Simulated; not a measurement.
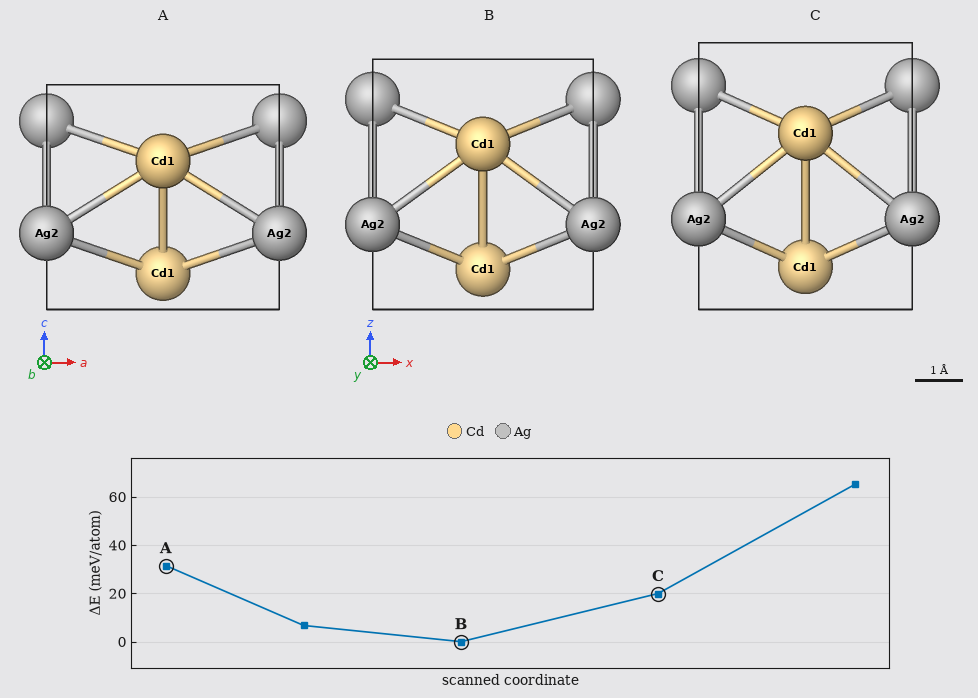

A scan of a crystal of CdAg (Amm2) along one coordinate. x, y and z are the Cartesian axes of the input. A ball-and-stick model of the conventional cell (2 times the calculation's cell), repeated 1 × 2 × 1 with one cell outlined, seen along the b axis. Lengths and directions refer to the drawn axes.

The calculation used DFT LDA, scalar-relativistic, plane waves, PAW. (plane-wave cutoff 420 eV; k-point mesh 12 × 20 × 20; occupations gaussian; smearing width 0.15 eV; no spin polarisation). Energies (free energies at the smearing named) are counted from the cell as listed in its source, which wasn't relaxed.

Question: Which coordinate changes from frame to frame?

Answer: The ratio of the cell's length along z to its lengths across, counted as 1 for the reference, is changed at fixed volume (a c/a path), with the atoms kept at their fractional coordinates. In the frames the relative ratio is 0.85 (A), 1.00 (B), 1.10 (C). The lowest computed point lies at the relative ratio 1.00 (0.0 meV/atom). The unrelaxed reference is under a pressure of −7.2 GPa. The distortion keeps the space group Amm2. At the relative ratio 1.20 the cell of the drawing goes a 4.760 → 4.479 Å, b 2.951 → 2.777 Å, c 5.400 → 6.098 Å.

Cost: 5 of the runs behind this (LDA single point; inputs of 2 atoms) took 19 to 24 s of wall time each (median 20 s), on one thread (processor not recorded). The program was a development build.
